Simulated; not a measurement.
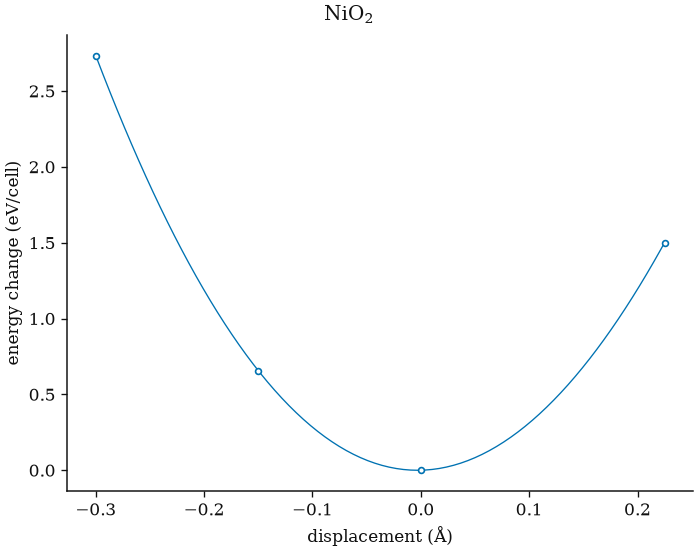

Plotted: energy change against displacement for NiO₂, space group P6_3/mmc (No. 194).

The given structure:
```
CELL_PARAMETERS angstrom
2.77345 0.00000 0.00000
-1.38673 2.40188 0.00000
0.00000 0.00000 10.27003
ATOMIC_POSITIONS crystal
Ni 0.00000 0.00000 0.00000
Ni 0.00000 0.00000 0.50000
O 0.66667 0.33333 0.09159
O 0.66667 0.33333 0.40841
O 0.33333 0.66667 0.90841
O 0.33333 0.66667 0.59159
```

How it was computed, with an electronic-structure code: all atoms of one element of a crystal moved along a line, all else fixed, by plane-wave density functional theory with PAW datasets, free energies less that of the undisturbed cell, pressure positive in compression; scalar-relativistic. Level: r2SCAN, no spin polarisation.

| setting | value |
| --- | --- |
| wave cutoff | 500 eV |
| k mesh | 12×12×4 |
| occupations | Gaussian |
| smearing width | 0.05 eV |
| k shift | (0, 0, 0) (mesh steps) |
| start | relaxed |
| moved element | Ni |
| direction | (0, −0.8622, 0.5065) (Cartesian unit vector) |

From this curve and the settings, what does the calculation give for the force along the direction (sum over moved atoms), pressure and gap on the k mesh at the same points?

The force along the direction (sum over moved atoms) falls from 19.2 eV/Å at displacement −0.300 Å to −13.7 eV/Å at 0.225 Å, and changes sign near 0.00 Å. The pressure goes from 15.5 GPa at displacement −0.300 Å to 8.5 GPa at 0.225 Å, not monotonically, with a low of 0.0 GPa at 0.000 Å. The gap on the k mesh stays open and runs from 0.846 eV at displacement −0.300 Å to 1.266 eV at 0.225 Å, with its largest value, 1.629 eV, at 0.000 Å.

```tsv
displacement (Å)	force along the direction (sum over moved atoms) (eV/Å)	pressure (GPa)	gap on the k mesh (eV)
-0.300	19.2	15.5	0.846
-0.150	8.9	3.7	1.485
0.000	0.0	0.0	1.629
0.225	-13.7	8.5	1.266
```

Keep in mind: run without spin, though Ni often carries a moment.

Time and hardware: 4 of the runs behind this (r2SCAN single point; inputs of 6 atoms) took 52 s to 3.5 min of wall time each, on one thread of Intel Xeon at 2.5 GHz (Skylake/Cascade Lake). Launch command: `dft run input.yaml --threads 1 --pin off --max-ram 2560MiB --backend cpu --events-out ev --progress --plain --runs-dir out`. The hosts were shared, so the times are rough. The program was a development build.
